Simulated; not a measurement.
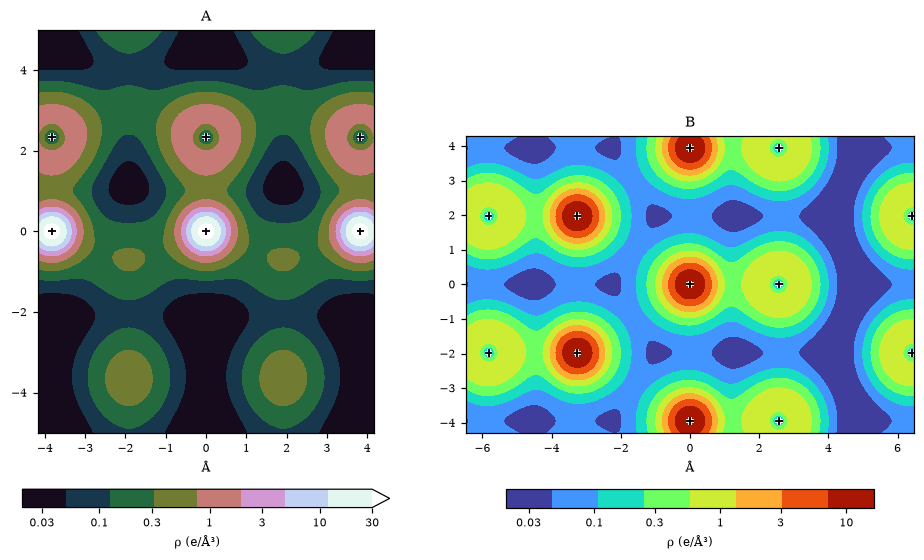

The valence charge density (pseudo) of 2 systems, each on a plane through atoms (crosses mark nuclei in the plane).

The calculation used an electronic-structure code, DFT, PBE, plane waves, PAW.

System 1: ZnS, the (100) plane of the conventional cell. Space group R3m; started from the zincblende prototype, which need not be the ambient phase; changed on purpose from its base cell (epitaxial 111 strain +0.5%).

```xyz
6
Lattice="2.7076 0.0000 -2.7076 -2.7076 2.7076 0.0000 5.3747 5.3747 5.3747" Properties=species:S:1:pos:R:3 pbc="T T T"
Zn    2.6918    2.6917   -0.0158
Zn    2.6783    5.3858    2.6783
Zn    5.3724    5.3724    5.3724
S     1.3460    1.3460    1.3460
S     4.0401    4.0401    1.3325
S     4.0266    6.7342    4.0266
```

System 2: SnS, the (100) plane of the conventional cell. Space group Cmcm; started from the measured structure prototype, which need not be the ambient phase; changed on purpose from its base cell (epitaxial xy strain +5.8%).

### Match each panel to its system.

Panel A is system 1, ZnS: the plane holds Zn and S. Zn–S (2.34 Å): ρ is about 0.52 e/Å³ halfway. Panel B is system 2, SnS: the plane holds Sn and S. Sn–S (2.57 Å): ρ is about 0.44 e/Å³ halfway.

Of two timed runs behind this (PBE single point; inputs of 2 to 4 atoms), the shorter took 0.46 s of wall time and the longer 1.5 s, on 4 threads of AMD EPYC 9R45 (Zen 5) or Intel Xeon 6975P-C (Granite Rapids). The hosts were shared with other jobs. The program was a development build.
